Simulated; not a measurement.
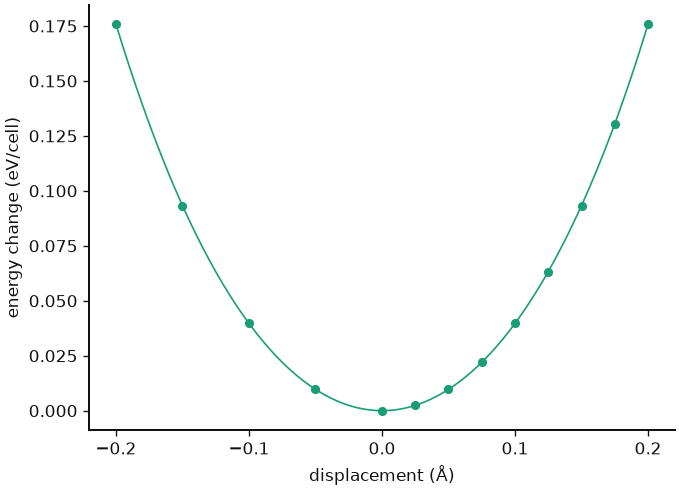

The figure shows the energy change against displacement for KCdF₃, space group Pm-3m (No. 221).

Starting cell:
```
CELL_PARAMETERS angstrom
4.38209 0.00000 0.00000
0.00000 4.38209 0.00000
0.00000 0.00000 4.38209
ATOMIC_POSITIONS crystal
K 0.00000 0.00000 0.00000
Cd 0.50000 0.50000 0.50000
F 0.00000 0.50000 0.50000
F 0.50000 0.00000 0.50000
F 0.50000 0.50000 0.00000
```

Method: all atoms of one element of a crystal moved along a line, all else fixed, by plane-wave density functional theory with PAW datasets, free energies less that of the undisturbed cell, pressure positive in compression; scalar-relativistic. Level: LDA, no spin polarisation.

```json
{"setting": "wave cutoff", "value": "420 eV"}
{"setting": "k mesh", "value": "6×6×6"}
{"setting": "occupations", "value": "Gaussian"}
{"setting": "smearing width", "value": "0.05 eV"}
{"setting": "k shift", "value": "(0, 0, 0) (mesh steps)"}
{"setting": "start", "value": "as given"}
{"setting": "moved element", "value": "F"}
{"setting": "direction", "value": "(-1, 0, 0) (Cartesian unit vector)"}
```

The points at displacement −0.15, −0.05, 0.1 and 0.2 follow from computed ones by symmetry.

From this curve and the settings, what does the calculation give for the force along the direction (sum over moved atoms), pressure and gap on the k mesh at the same points?

The force along the direction (sum over moved atoms) falls from 1.99 eV/Å at displacement −0.200 Å to −1.99 eV/Å at 0.200 Å, and changes sign near 0.000 Å. The pressure goes from −2.013 GPa at displacement −0.200 Å to −2.013 GPa at 0.200 Å, not monotonically, with a low of −3.530 GPa at 0.000 Å. The gap on the k mesh stays open and runs from 2.837 eV at displacement −0.200 Å to 2.837 eV at 0.200 Å, with its least value, 2.810 eV, at 0.000 Å.

```tsv
displacement (Å)	force along the direction (sum over moved atoms) (eV/Å)	pressure (GPa)	gap on the k mesh (eV)
-0.200	1.99	-2.013	2.837
-0.150	1.34	-2.696	2.826
-0.100	0.82	-3.166	2.818
-0.050	0.39	-3.440	2.812
0.000	0.00	-3.530	2.810
0.025	-0.19	-3.508	2.810
0.050	-0.39	-3.440	2.812
0.075	-0.60	-3.327	2.814
0.100	-0.82	-3.166	2.818
0.125	-1.07	-2.956	2.822
0.150	-1.34	-2.696	2.826
0.175	-1.64	-2.383	2.831
0.200	-1.99	-2.013	2.837
```

Keep in mind: reference crystal is not relaxed.

Time and hardware: 9 of the runs behind this (LDA single point; inputs of 5 atoms) needed 1.6 to 6.5 s of wall time each (median 4.9 s), on one thread (processor not recorded). The program was a development build.
